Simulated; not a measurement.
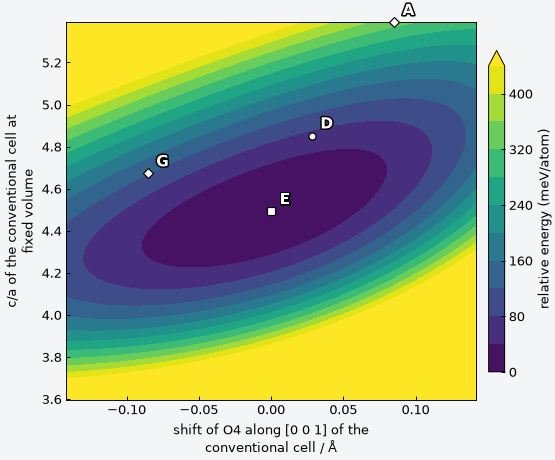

LiCNO (R3m, No. 160; 4 atoms in the cell). The energy is mapped over a free internal coordinate and the cell. Coordinates scanned: (1) shift of O4 along [0 0 1] of the conventional cell, Cartesian (0 0 −1), its symmetry partners moved as symmetry demands (measured in the relaxed cell); (2) c/a of the conventional cell at fixed volume. Nothing is relaxed (all other coordinates fixed). The scan uses an 11 × 11 grid. Points are written as (first, second). All energies are given in meV/atom relative to the lowest grid point. Computed with DFT LDA, scalar-relativistic, plane waves, PAW. Settings: cutoff 520 eV, k-mesh 9×9×9, gaussian smearing 0.05 eV, no spin polarisation.

Drawn: filled contours, one colour for all values above the top of the scale, lettered points. Between grid points the surface is interpolated.

Is A the lowest point of the computed grid?

Answer. No. A lies 336 meV/atom above the lowest grid point, which is at (0.000 Å, 4.493).

What kind of point is each of D, E, G: minimum, saddle, maximum or slope?

Answer. D: on a slope; E: minimum; G: on a slope. (In these two coordinates alone; a stationary point may lie a little off the grid point.)

Time and hardware: the run behind this (4 atoms in its input) needed 5.8 min (wall time) on one thread of Intel Xeon 6975P-C (Granite Rapids). Command: `dft run input.yaml --threads 1 --pin off --max-ram 2048MiB --backend cpu --events-out ev --progress --plain --runs-dir out`. The host was shared, and the program was a development build.
